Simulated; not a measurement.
# WTeSe (TeWSe-type): one cell under locks on the spin, part 2 of 4

Task: run WTeSe (TeWSe-type) at one cell with the spin set up in several ways. Cell and atoms stay fixed.

DFT PBEsol+U (U_eff = 5 eV on W d), plane waves, PAW, no spin–orbit coupling unless a run says so. The steps go on from the part before.

## Step 3: Ferromagnetic start, free, natural orbitals of the symmetric run filled by rank

input.yaml reads:

```yaml
crystal:
  lattice:
    - [3.43710464, 0.0, 0.0]
    - [-1.71855232, 2.97661993, 0.0]
    - [0.0, 0.0, 24.47412973]
  atoms:
    - { symbol: Se, position: [0.6666666667, 0.3333333333, 0.083281] }
    - { symbol: Se, position: [0.6666666667, 0.3333333333, 0.217649] }
    - { symbol: Te, position: [0.3333333333, 0.6666666667, 0.527705] }
    - { symbol: Te, position: [0.3333333333, 0.6666666667, 0.375117] }
    - { symbol: W, position: [0.3333333333, 0.6666666667, 0.150433], spin: 2.0 }
    - { symbol: W, position: [0.6666666667, 0.3333333333, 0.451419], spin: 2.0 }
basis:
  ecutwfc: 420
  ecutrho_ratio: 4
kpoints:
  mp_grid: { grid: [6, 6, 1] }
hamiltonian:
  xc: pbesol
  hubbard:
    sites:
      - { site: 4, l: d, u_eff: 5.0, starting_ns: [{ spin: up, occupation_matrix: s4up }, { spin: down, occupation_matrix: s4down }] }
      - { site: 5, l: d, u_eff: 5.0, starting_ns: [{ spin: up, occupation_matrix: s5up }, { spin: down, occupation_matrix: s5down }] }
    occupation_matrices:
      s4up:
        matrix:
          - [0.97, 0.0, 0.0, 0.0, 0.0]
          - [0.0, 0.02, 0.0, 0.0, 0.0]
          - [0.0, 0.0, 0.02, 0.0, 0.0]
          - [0.0, 0.0, 0.0, 0.02, 0.0]
          - [0.0, 0.0, 0.0, 0.0, 0.97]
      s4down:
        matrix:
          - [0.02, 0.0, 0.0, 0.0, 0.0]
          - [0.0, 0.02, 0.0, 0.0, 0.0]
          - [0.0, 0.0, 0.02, 0.0, 0.0]
          - [0.0, 0.0, 0.0, 0.02, 0.0]
          - [0.0, 0.0, 0.0, 0.0, 0.02]
      s5up:
        matrix:
          - [0.97, 0.0, 0.0, 0.0, 0.0]
          - [0.0, 0.02005, 0.0, 0.0, 0.00665]
          - [0.0, 0.0, 0.02, 0.0, 0.0]
          - [0.0, 0.0, 0.0, 0.02, 0.0]
          - [0.0, 0.00665, 0.0, 0.0, 0.96995]
      s5down:
        matrix:
          - [0.02, 0.0, 0.0, 0.0, 0.0]
          - [0.0, 0.02, 0.0, 0.0, 0.0]
          - [0.0, 0.0, 0.02, 0.0, 0.0]
          - [0.0, 0.0, 0.0, 0.02, 0.0]
          - [0.0, 0.0, 0.0, 0.0, 0.02]
    ns_hold: { iters: 10 }
scf:
  occupations: { method: gaussian, width: 0.05 }
  lower_state_search: "off"
  max_iter: 150
output:
  forces: true
  stress: true
  eigenvalues: true
  populations: true
  hubbard: { sites: [{ site: 4, l: d }, { site: 5, l: d }] }
  write_density: true
  write_potential: true
  elf: true
  volumetric_format: npy
magnetization:
  spin_polarized: true
```

The typed matrices put 0.97 on the chosen orbitals and 0.02 on the others, and are held for 10 cycles.

Run with:

```bash
$ dft run input.yaml --threads 4 --pin off --max-ram 6144MiB --backend cpu --events-out ev --progress --plain --runs-dir out
```

Output:

```text
Warning: crystal.symmetry: narrowed to the stabiliser of the occupation matrices — unitary ops 6 → 2; lowered by the specified shells (site 4, l: d), (site 5, l: d); largest admitted image defect 1.3e-15, smallest excluded 7.1e-1 — at a splitting's scale: the group the occupation matrices' own texture admits
Warning: RAYON_NUM_THREADS=4 ignored (pool sized by the plan → 4); use --threads N
Se: projections on atomic orbitals take those of the free atom [Ar] 3d10 4s2 4p4, of charge +0.00 (hamiltonian.pseudopotentials.projection_atoms); the dataset's partial waves leave at most 2.3e-6 of an orbital's norm unspanned inside its sphere
Te: projections on atomic orbitals take those of the free atom [Kr] 4d10 5s2 5p4, of charge +0.00 (hamiltonian.pseudopotentials.projection_atoms); the dataset's partial waves leave at most 7.8e-6 of an orbital's norm unspanned inside its sphere
W: projections on atomic orbitals take those of the free atom [Kr 4d10 4f14] 5s2 5p6 5d4 6s2, of charge +0.00 (hamiltonian.pseudopotentials.projection_atoms); the dataset's partial waves leave at most 6.5e-5 of an orbital's norm unspanned inside its sphere
Engine: dft, aarch64-unknown-linux-gnu
Pseudopotentials: kind: paw
Pseudopotential: Se, paw, valence charge 16, recommended cutoff 420 eV (normal), Se.paw
Pseudopotential: Te, paw, valence charge 16, recommended cutoff 420 eV (normal), Te.paw
Pseudopotential: W, paw, valence charge 14, recommended cutoff 420 eV (normal), W.paw
Functional definition: PBEsol
  exchange = pbesol_x
  correlation = pbesol_c
Crystal: 6 atoms, lattice volume = 250.394 Å³
Basis set: ecut = 420 eV, 4869 PW (Γ), exchange–correlation on 48×48×360 points (8 copies of the dense FFT grid, shifted against one another)
Bands: 58, of which v1, the nominal top of the filled ones, is band 46 counted from 1 (45 counted from 0)
Symmetry: 2 space group operations
k-points: 13 of 36 (time reversal used)
Non-local potential: Se, projectors of the file, l = 0: 2, l = 1: 2, l = 2: 3, l = 3: 1
Non-local potential: Te, projectors of the file, l = 0: 2, l = 1: 2, l = 2: 2, l = 3: 2
Non-local potential: W, projectors of the file, l = 0: 3, l = 1: 2, l = 2: 2, l = 3: 1
PAW form: soft (Blöchl's): semilocal exchange-correlation on the pseudo side does not see the compensation charge
PAW frozen core: Se, regenerated for the run's functional, and the local potential with it (the file was generated under x = pbe(κ = 0.804, μ = 0.2195149727645171), c = pbe(β = 0.06672455060314922))
PAW frozen core: Te, regenerated for the run's functional, and the local potential with it (the file was generated under x = pbe(κ = 0.804, μ = 0.2195149727645171), c = pbe(β = 0.06672455060314922))
PAW frozen core: W, regenerated for the run's functional, and the local potential with it (the file was generated under x = pbe(κ = 0.804, μ = 0.2195149727645171), c = pbe(β = 0.06672455060314922))
PAW one-centre angular grid: Se, 590 points (default); XC on 64 Gauss nodes
PAW one-centre angular grid: Te, 590 points (default); XC on 64 Gauss nodes
PAW one-centre angular grid: W, 590 points (default); XC on 64 Gauss nodes
Starting moments: Σ|m| = 4 μB on 2 of 6 sites
Initial wavefunctions: pseudopotential atomic-orbital guess
Functional: x = pbesol(κ = 0.804, μ = 0.12345679012345678), c = pbesol(β = 0.046)
SCF iter   1: F=—  HF=-45148.592272 eV  |F-HF|=—  |Δ(HF+E_count)|=         —  Δρ=3.50e-2 (↑3.50e-2 ↓2.24e-2)  dr2=4.75e0  dr2_m=1.17e0  M=3.144 μB ∫|m|=3.481 μB  β_m=0.30  ethr=3.10e-3  ⟨swp⟩=10.1  Hψ=6745  notcnv=0  defer=4
preconditioner: auto → none  [metal: Δε(μ)=0.044 eV  Ē_g=9.395 eV  σ=0.050 eV  W_gap=0.43  n_scr=58 (ndim 8)  ℏωp=14.1 eV  f_vac=0.422  D(μ)=2.79/eV (n_scr^D=10)  sad-step TF]
SCF iter   2: F=—  HF=-45148.136577 eV  |F-HF|=—  |Δ(HF+E_count)|=   4.56e-1  Δρ=2.34e-2 (↑2.34e-2 ↓1.63e-2)  dr2=1.67e0  dr2_m=5.79e-1  M=3.111 μB ∫|m|=3.491 μB  β_m=0.30  ethr=3.10e-3  ⟨swp⟩=2.0  Hψ=1956  notcnv=0  defer=80
preconditioner: auto → Resta (q_TF=auto, 2.309 Å⁻¹)  ε∞=3.3  [insulator: Δε(μ)=0.055 eV  Ē_g=9.226 eV  σ=0.050 eV  W_gap=0.54  n_scr=58 (ndim 8)  ℏωp=14.1 eV  f_vac=0.423  D(μ)=1.31/eV (n_scr^D=6)  ε∞_Penn≈3.3  vacuum switching on, ρ_ref=6.2e-3 e/Å³]
spin=Collinear: Resta preconditioning applied to the charge; magnetization (m = ρ↑ − ρ↓) channel mixes plain (no charge-response kernel on spin).
SCF iter   3: F=—  HF=-45147.893473 eV  |F-HF|=—  |Δ(HF+E_count)|=   2.43e-1  Δρ=1.23e-2 (↑1.17e-2 ↓1.23e-2)  dr2=1.04e0  dr2_m=2.84e-1  M=3.111 μB ∫|m|=3.564 μB  β_m=0.30  ethr=1.82e-3  ⟨swp⟩=3.0  Hψ=2196  notcnv=0  defer=101
SCF iter   4: F=—  HF=-45147.949188 eV  |F-HF|=—  |Δ(HF+E_count)|=   5.57e-2  Δρ=8.68e-3 (↑8.41e-3 ↓8.68e-3)  dr2=1.82e-1  dr2_m=1.42e-1  M=3.110 μB ∫|m|=3.549 μB  β_m=0.30  ethr=1.13e-3  ⟨swp⟩=2.1  Hψ=1853  notcnv=0  defer=114
SCF iter   5: F=—  HF=-45147.970120 eV  |F-HF|=—  |Δ(HF+E_count)|=   2.09e-2  Δρ=6.00e-3 (↑5.65e-3 ↓6.00e-3)  dr2=8.37e-2  dr2_m=7.38e-2  M=3.111 μB ∫|m|=3.565 μB  β_m=1.00  ethr=1.98e-4  ⟨swp⟩=2.3  Hψ=1945  notcnv=0  defer=115
SCF iter   6: F=—  HF=-45148.009652 eV  |F-HF|=—  |Δ(HF+E_count)|=   3.95e-2  Δρ=9.22e-4 (↑7.06e-4 ↓9.22e-4)  dr2=8.56e-3  dr2_m=6.99e-4  M=3.111 μB ∫|m|=3.612 μB  β_m=1.00  ethr=9.10e-5  ⟨swp⟩=2.0  Hψ=2475  notcnv=0  defer=115
SCF iter   7: F=—  HF=-45148.013589 eV  |F-HF|=—  |Δ(HF+E_count)|=   3.94e-3  Δρ=8.70e-4 (↑3.03e-4 ↓8.70e-4)  dr2=3.66e-2  dr2_m=3.71e-4  M=3.111 μB ∫|m|=3.637 μB  β_m=0.30  ethr=9.31e-6  ⟨swp⟩=2.1  Hψ=2013  notcnv=0  defer=112
SCF iter   8: F=—  HF=-45148.012636 eV  |F-HF|=—  |Δ(HF+E_count)|=   9.53e-4  Δρ=3.09e-4 (↑2.13e-4 ↓3.09e-4)  dr2=2.30e-3  dr2_m=3.51e-5  M=3.111 μB ∫|m|=3.630 μB  β_m=0.30  ethr=9.31e-6  ⟨swp⟩=1.6  Hψ=1560  notcnv=0  defer=112
SCF iter   9: F=—  HF=-45148.013037 eV  |F-HF|=—  |Δ(HF+E_count)|=   4.00e-4  Δρ=1.37e-4 (↑1.05e-4 ↓1.37e-4)  dr2=1.19e-3  dr2_m=7.42e-6  M=3.111 μB ∫|m|=3.625 μB  β_m=0.30  ethr=2.50e-6  ⟨swp⟩=1.7  Hψ=1450  notcnv=0  defer=112
Mixer restart at iter 9: flushing history
spin-set hold released at iteration 9 (site moments contracting): the magnetisation degrees of freedom join the quasi-Newton model from the next iteration; the mixer history was flushed
[... 50 lines left out ...]
iteration 57: the SCF's residuals had fallen too slowly under its mixing. It goes on by minimising its free energy, and can end on another state than longer mixing would; under `scf.algorithm: density_mixing` no SCF does so, but by `scf.convergence.dm_fallback`
SCF iter  58: F=—  HF=-45153.233127 eV  |F-HF|=—  |Δ(HF+E_count)|=   2.47e-1  Δρ=7.29e-3 (↑7.29e-3 ↓4.45e-3)  dr2=5.67e0  dr2_m=3.28e-2  M=1.525 μB ∫|m|=2.751 μB  ethr=8.27e-8  ⟨swp⟩=10.8  Hψ=12141  notcnv=0
SCF iter  59: F=—  HF=-45153.393447 eV  |F-HF|=—  |Δ(HF+E_count)|=   1.60e-1  Δρ=1.56e-3 (↑1.56e-3 ↓8.47e-4)  dr2=1.53e-2  dr2_m=2.80e-3  M=1.389 μB ∫|m|=2.213 μB  ethr=8.27e-8  ⟨swp⟩=9.7  Hψ=9704  notcnv=0
SCF iter  60: F=—  HF=-45153.414713 eV  |F-HF|=—  |Δ(HF+E_count)|=   2.13e-2  Δρ=7.05e-4 (↑4.34e-4 ↓7.05e-4)  dr2=5.05e-2  dr2_m=1.50e-4  M=1.389 μB ∫|m|=2.146 μB  ethr=8.27e-8  ⟨swp⟩=7.8  Hψ=8237  notcnv=0
SCF iter  61: F=—  HF=-45153.411859 eV  |F-HF|=—  |Δ(HF+E_count)|=   2.85e-3  Δρ=9.63e-5 (↑9.63e-5 ↓9.09e-5)  dr2=1.14e-3  dr2_m=9.51e-6  M=1.361 μB ∫|m|=2.159 μB  ethr=8.27e-8  ⟨swp⟩=7.3  Hψ=7024  notcnv=0
SCF iter  62: F=—  HF=-45153.411845 eV  |F-HF|=—  |Δ(HF+E_count)|=   1.35e-5  Δρ=4.13e-5 (↑4.13e-5 ↓3.26e-5)  dr2=2.17e-4  dr2_m=1.17e-6  M=1.356 μB ∫|m|=2.158 μB  ethr=8.27e-8  ⟨swp⟩=4.2  Hψ=4954  notcnv=0
SCF iter  63: F=—  HF=-45153.411838 eV  |F-HF|=—  |Δ(HF+E_count)|=   6.71e-6  Δρ=7.85e-6 (↑7.85e-6 ↓5.34e-6)  dr2=4.93e-6  dr2_m=2.71e-8  M=1.352 μB ∫|m|=2.159 μB  ethr=8.27e-8  ⟨swp⟩=3.4  Hψ=3726  notcnv=0
SCF iter  64: F=—  HF=-45153.411838 eV  |F-HF|=—  |Δ(HF+E_count)|=   1.85e-7  Δρ=1.77e-6 (↑1.77e-6 ↓1.49e-6)  dr2=3.76e-7  dr2_m=2.06e-9  M=1.352 μB ∫|m|=2.159 μB  ethr=5.36e-9  ⟨swp⟩=1.4  Hψ=3257  notcnv=0
SCF iter  65: F=—  HF=-45153.411838 eV  |F-HF|=—  |Δ(HF+E_count)|=   4.90e-9  Δρ=1.10e-6 (↑1.10e-6 ↓9.09e-7)  dr2=1.56e-7  dr2_m=7.72e-10  M=1.352 μB ∫|m|=2.159 μB  ethr=4.09e-10  ⟨swp⟩=2.0  Hψ=3493  notcnv=0
SCF iter  66: F=-45153.411838 eV  HF=-45153.411838 eV  |F-HF|=1.93e-9  |Δ(HF+E_count)|=   4.40e-9  Δρ=1.28e-7 (↑1.28e-7 ↓1.19e-7)  dr2=2.09e-9  dr2_m=1.18e-11  M=1.352 μB ∫|m|=2.159 μB  ethr=1.09e-10  ⟨swp⟩=7.8  Hψ=8342  notcnv=0
SCF iter  67: F=-45153.411838 eV  HF=-45153.411838 eV  |F-HF|=2.00e-9  |Δ(HF+E_count)|=  7.28e-12  Δρ=1.28e-7 (↑1.28e-7 ↓1.19e-7)  dr2=2.09e-9  dr2_m=1.18e-11  M=1.352 μB ∫|m|=2.159 μB  ethr=2.27e-12  ⟨swp⟩=6.7  Hψ=8640  notcnv=0
WARN: hamiltonian.hubbard: on 2 of 4 specified blocks the occupation matrix of this SCF's result fails the test of the specified filling. At site 4 ↑ (sites count from 0 in the list of atoms of the cell that this SCF solves) the least filled combination of the orbitals specified full has occupation 0.401, and the fullest combination of the orbitals specified empty has occupation 0.438; the filling counts as kept where the first is at least 0.75 and exceeds the second by more than 0.25. The same holds at site 4 ↓. The state of this SCF's result may not hold the specified filling, though these bounds can also misjudge a state that does. This warning does not say which state is lower in energy, or whether the specified filling is a self-consistent state at all; see hamiltonian.hubbard.sites[].starting_ns, Limitations, and scf.initial_density.shell_occupations in the input reference
SCF 1 converged in 67 iterations: F = -45153.411838 eV  dr2 = 2.09e-9
WARN: The output density's exchange-correlation potential varies sharply where the density is thin. Do not read a vacuum level from v_tot or v_xc, or from such a field of the output density. On a cell that repeats whose density bears no net charge and no dipole along the vacuum's axis use v_es (v_loc + v_h of the components); under efield.dipole_correction with no amplitude use v_es + v_field, which holds any external_charges[].barrier, or the levels of the report's work_function block, which leave it out; under a non-zero efield.amplitude the vacuum is tilted and has no level; on a cell that repeats and bears such a dipole with no correction it is tilted too, and efield.dipole_correction with no amplitude gives each side of its ramp a level where efield: is served; in a cell that repeats whose density bears a net charge (total_charge, or a fill off its count) it is curved and has none; of a slab under crystal.periodic whose density bears no net charge use v_es, which has a level on each side, short of where the two are joined; of another it falls or rises all the way out and has none; of a slab beside external_charges read slab_vacuum_level instead, which it has where they leave it neutral. The grid or the basis barely resolves most such structure, and the values can differ between equally converged runs; as a rule a tighter scf.convergence.dr2_threshold does not remove it. Where the density itself ripples (under the LDA too) a higher basis.ecutwfc lessens it. The files hold the spikes' plane waves up to the density's cutoff. Files: v_tot_of_output_density and the like, and their columns of v_z.tsv (output.write_potential); v_xc_of_output_density and the like, and their columns of v_comp_z.tsv (output.write_potential_components). Measured: with its Gaussian average of σ = 0.25 Å subtracted twice, the exchange-correlation potential is over 0.1 eV at 1188 of the grid points where the equally averaged density (valence and model cores) is under 1e-3 e/Å³, and 1.03 eV at the most among them, at an averaged density of 3.3e-8 e/Å³. The input density's (outcome.potential() and, of a run that writes arrays, v_tot and v_xc) is over 0.1 eV, so measured, at 1182 points of its own thin density, 1.04 eV at the most. See output.write_potential in the manual, Limitations
SCF converged after 67 iterations
Stability not told: the SCF's own minimisation came to no verdict on its close; the lowest value that the minimisation read is 1.3e-1 (residual 6.9e-2): no lower mode is shown, and none is ruled out
Magnetization: 1.3515 μB (46.6758 up, 45.3242 down)
Absolute magnetization: 2.1736 μB (∫|ρ↑−ρ↓|, with the PAW one-centre terms)
Spin contamination: 0.2867 ħ² per cell (⟨S²⟩ above its minimum at these occupations)
Per-site moments (μB) at R_I (Å): [(0.016926442054929536, 1.0628536849426533), (0.017291581091043152, 1.0632659253466246), (-0.08556149333931558, 1.1239175510316775), (-0.08395074325493727, 1.1240282432140567), (0.01514623715990537, 1.0628536849426533), (1.1826096844468021, 1.1239175510316775)]
Free energy (F): -45153.411838 eV
Harris-Foulkes:  -45153.411838 eV  (|F-HF|=2.00e-9)
Internal energy: -45153.409626 eV  (E = F + TS)
E sigma→0 (E₀):  -45153.410732 eV
Entropy (-TS):   -0.002212 eV (-0.369 meV/atom)
Fermi energy:    4.965958 eV
--- Per-component energies (eV) ---
  E_band       = -2190.406045
  E_kinetic    = 1503.065898
  E_local      = -68450.990985  (includes V_loc(G=0)·N_el)
  E_nonlocal   = -1790.390338
  E_hartree    = 34007.947537
  E_xc         = -983.875376
  E_vxc        = -881.878482  (∫ρ·V_xc dr)
  E_hubbard    = 11.037808  (on-site DFT+U / exact-exchange correction)
  E_vhub       = -3.096377  (the Hubbard potential's part of the band-sum identity)
  E_paw        = -29779.719779  (= ΣΔE_a)
  E_vpaw       = -583.008581  (= ΣTr[D̂ρ^β])
  E_aug_tail   = -0.001682  (compensation charges beyond the density's cutoff)
  E_ewald      = 20326.307175
  E_core_change = 3.210116  (= ΣΔE_core)
  E_smearing   = -0.002212  (= −TS)
  E_closure    = -0.000000  (closes the sum)
  Σ components = -45153.411838   (vs F -45153.411838, Δ=0.00e0)
--- Specified on-site occupations, and those of the state reported ---
  electrons in the specified blocks: 4.2000 specified, 10.0688 found
  site 4 (l=d) ↑: largest change of an orbital's occupation 0.5686; electrons 2.0000 specified, 2.4609 found; spectral distance 0.8843
  site 5 (l=d) ↑: largest change of an orbital's occupation 0.5337; electrons 2.0000 specified, 3.3543 found; spectral distance 0.8886
  site 4 (l=d) ↓: largest change of an orbital's occupation 0.5240; electrons 0.1000 specified, 2.4748 found; spectral distance 1.0668
  site 5 (l=d) ↓: largest change of an orbital's occupation 0.4481; electrons 0.1000 specified, 1.7788 found; spectral distance 0.7872
--- Forces (eV/Å), atoms counted from 1 ---
  atom   1  Se     0.00000000    -0.00075949     0.52288406
  atom   2  Se    -0.00000000     0.00017574    -0.49471063
  atom   3  Te     0.00000000    -0.01176645     0.06637804
  atom   4  Te    -0.00000000    -0.01183825    -0.11351060
  atom   5  W      0.00000000    -0.00085925     0.03539299
  atom   6  W     -0.00000000     0.02504651    -0.01643350
  max |Σ_I F_I| component: 1.18e-6 eV/Å
--- Stress (GPa, compression-positive) ---
        0.094297       0.000000      -0.000000
        0.000000       0.860852       0.007871
       -0.000000       0.007871      -1.157396
  P = ⅓ Tr σ = -0.0674 GPa (-0.674 kbar)
--- Band table (eV; the first three rows and the last of 26) ---
  k-point 0 ↑: bands = ["-69.5107", "-69.3296", "-42.8671", "-42.8671", "-42.8341", "-42.8341", "-42.8331", "-42.8331", "-42.8197", "-42.7963", "-42.7963", "-42.7806", "-33.7138", "-33.7122", "-33.6949", "-33.6945", "-33.6700", "-33.6602", "-32.0546", "-32.0545", "-32.0384", "-32.0381", "-31.9996", "-31.9965", "-31.9947", "-31.9835", "-31.9819", "-31.9795", "-9.7596", "-8.8926", "-8.5002", "-7.7383", "-2.2560", "-1.6158", "0.9255", "1.8202", "1.9977", "2.3790", "2.3849", "2.7201", "3.0638", "3.3411", "3.3413", "3.4619", "3.4989", "3.6875", "7.3770", "7.3775", "7.6403", "7.6448", "7.8395", "7.8525", "7.8698", "8.1277", "8.4970", "8.7806", "9.5258", "10.0863"]
[... 3 lines left out ...]
Occupation matrices written to <dir>
--- Löwdin populations: 6 sites ---
  site symbol       q [e]    m [muB]
     0     Se     16.1326     0.0275
     1     Se     16.1572     0.0271
     2     Te     15.9691    -0.1554
     3     Te     15.9466    -0.1539
     4      W     13.5409    -0.0068
     5      W     13.8088     1.6098
  spilling = 0.004835 (of n_electrons = 92.000000)
--- Occupation matrices: 2 shells (run DFT+U table (all-electron-ortho-atomic); ε = 7.52e-3) ---
  W4 d_5D: site group C3v (3m)
  W4 d_5D up     Tr n = 2.4609  λ = 0.400 0.401 0.438 0.438 0.783  [2× xy 0.50 E(1.00) | 2× xz 0.50 E(1.00) | z2 1.00 A1(1.00)]
  W4 d_5D dn     Tr n = 2.4748  λ = 0.443 0.443 0.502 0.543 0.544  [2× yz 0.50 E(1.00) | z2 1.00 A1(1.00) | 2× xy 0.50 E(1.00)]
  specified occupation → W4 d_5D up: matrix, ‖Δ‖_F = 0.9233, Tr Δ = -0.4609, displaced = 0.9859, d_λ = 0.8843; orbital distance = 1.2242
  specified occupation → W4 d_5D dn: matrix, ‖Δ‖_F = 1.0668, Tr Δ = -2.3748, displaced = 1.1874, d_λ = 1.0668; orbital distance = 0.0000
  W5 d_5D: site group C3v (3m)
  W5 d_5D up     Tr n = 3.3543  λ = 0.476 0.550 0.554 0.860 0.914  [x2-y2 1.00 E(1.00) | 2× xz 0.50 E(1.00) | xy 1.00 E(1.00) | z2 1.00 A1(1.00)]
  W5 d_5D dn     Tr n = 1.7788  λ = 0.195 0.280 0.374 0.463 0.468  [z2 1.00 A1(1.00) | xy 1.00 E(1.00) | x2-y2 1.00 E(1.00) | 2× xz 0.50 E(1.00)]
  specified occupation → W5 d_5D up: matrix, ‖Δ‖_F = 0.8902, Tr Δ = -1.3543, displaced = 0.8459, d_λ = 0.8886; orbital distance = 0.0823
  specified occupation → W5 d_5D dn: matrix, ‖Δ‖_F = 0.7872, Tr Δ = -1.6788, displaced = 0.8394, d_λ = 0.7872; orbital distance = 0.0000
  Tr n, λ and their labels are of the run-group-symmetrised matrices; stabiliser: 2 of 12 elements of G0×{1,Θ} (closed), max defect 1.8e-15 at τ = 1.6e-3
```

Run time: 2.4 min. Hardware: 4 threads of Arm Neoverse V2, shared host; peak memory 1.3 GiB.

End state: no gap, pressure -0.1 GPa, moments in spheres Te -0.09, -0.08; W 1.18 μB, largest force component 0.52 eV/Å, 2 symmetry operations imposed. The program reports that the typed filling wasn't kept.

The shells' filling, with natural orbitals sorted by occupation:

```tsv
shell	channel	electrons	over 0.8	0.2 to 0.8	under 0.2
W 5d (atom 5)	up	2.46	0	5	0
W 5d (atom 5)	down	2.47	0	5	0
W 5d (atom 6)	up	3.35	2	3	0
W 5d (atom 6)	down	1.78	0	4	1
```

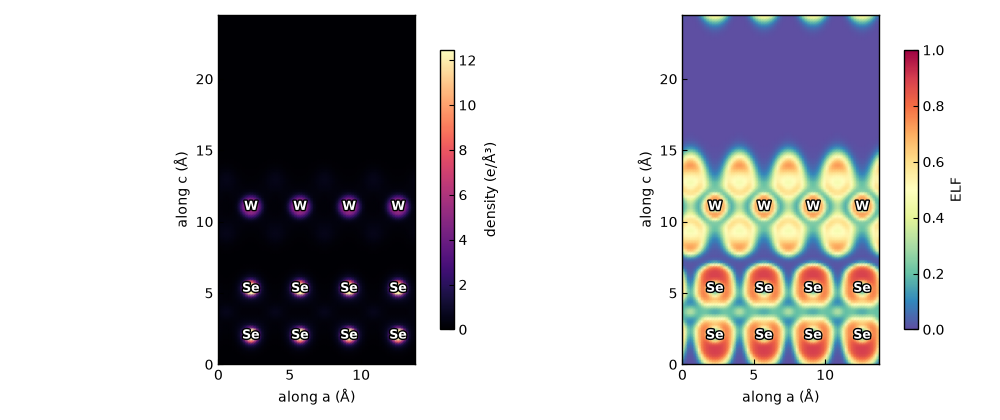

Density (left) and ELF (right) in a lattice plane of the grid's cell (edges 3.44 and 24.47 Å, at 0.333 of the third edge), which holds Se and W. Only atoms in the plane are labelled; the density scale stops at 12.45 e/Å³. Both are smooth fields of the valence electrons: close to the nuclei they are not physical.

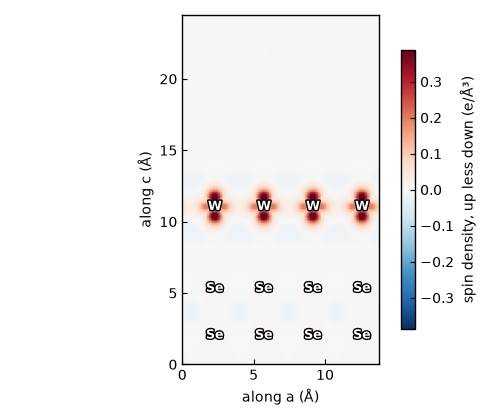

Spin density in a lattice plane of the grid's cell (edges 3.44 and 24.47 Å, at 0.333 of the third edge), which holds Se and W.

The highest ELF values outside the cores: 0.90 beside Se, off the lines to its neighbours, 1.0 Å from Se; 0.85 beside Te, off the lines to its neighbours, 1.4 Å from Te; 0.80 on the Se–W line, 0.9 Å from Se.

(Part 2 of 4 ends here.)
